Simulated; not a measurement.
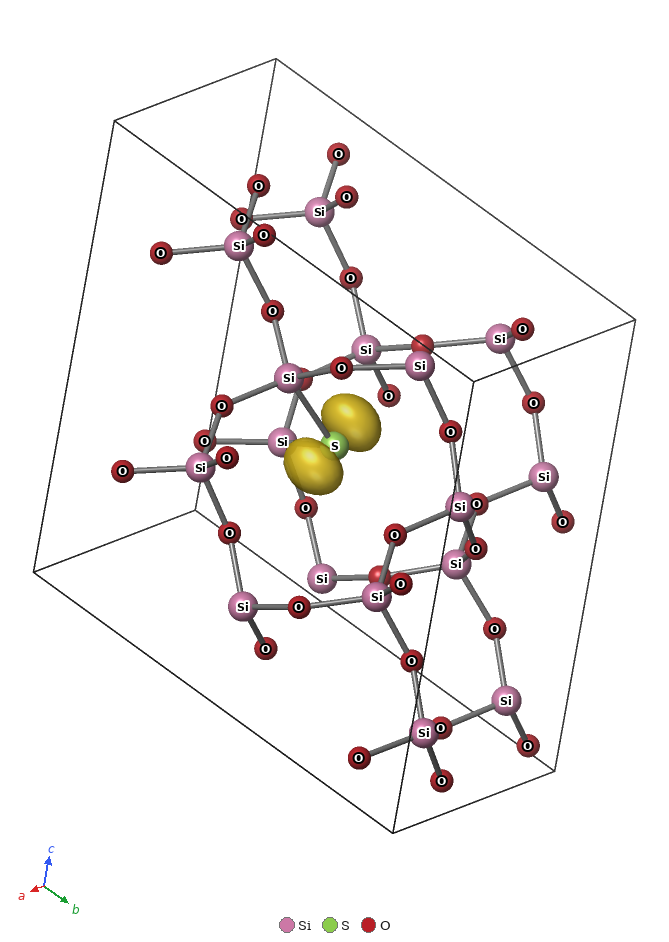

The picture shows: S on an oxygen site in SiO2 (48-site supercell, charge +1 at the neutral defect's positions). Spin density (up less down): yellow surfaces at +0.08, none at −0.08 e/Å³, in the supercell (defect at the centre) seen slightly off an axis.

Host space group I-42d; k mesh 2×2×2, Gaussian smearing of 0.05 eV; spin-polarised; the charge is compensated by a uniform background, with no correction for the cell's size. The S atom has relaxed 0.8 Å away from where it was put; distances are from its end position. Periodic copies of the defect are only 9.5 Å apart, so its states may overlap. The defect started at one place with small seeded moments; other sites and spin states weren't tried.

Computed with an electronic-structure code, DFT PBE, scalar-relativistic, plane waves, PAW.

Core electrons are frozen (PAW), so the fields are smoothed inside the atomic spheres.

### What does the spin density show?

The supercell carries 1.0 μB.
The unpaired spin is localised: about 75 % of it stands above the even share that like atoms far from the site hold, and about 55 % lies on the three atoms within 2.5 Å of the site, out of 48. The largest shares are on the S atom at the site (55 %).
Shares are sums over atomic cells sized by the Bader volumes, so neighbours' cells catch the tails of the central atom's orbitals, and their own moments can be near zero or opposite.

Cost: 3 timed runs behind this (inputs of 48 atoms) took 15 s to 6.8 min of wall time each, on 4 threads of Arm Neoverse N1. Launch command: `dft run input.yaml --threads 4 --pin off --max-ram 10240MiB --backend cpu --events-out ev --progress --plain --runs-dir out`. The hosts were shared, and the program was a development build.
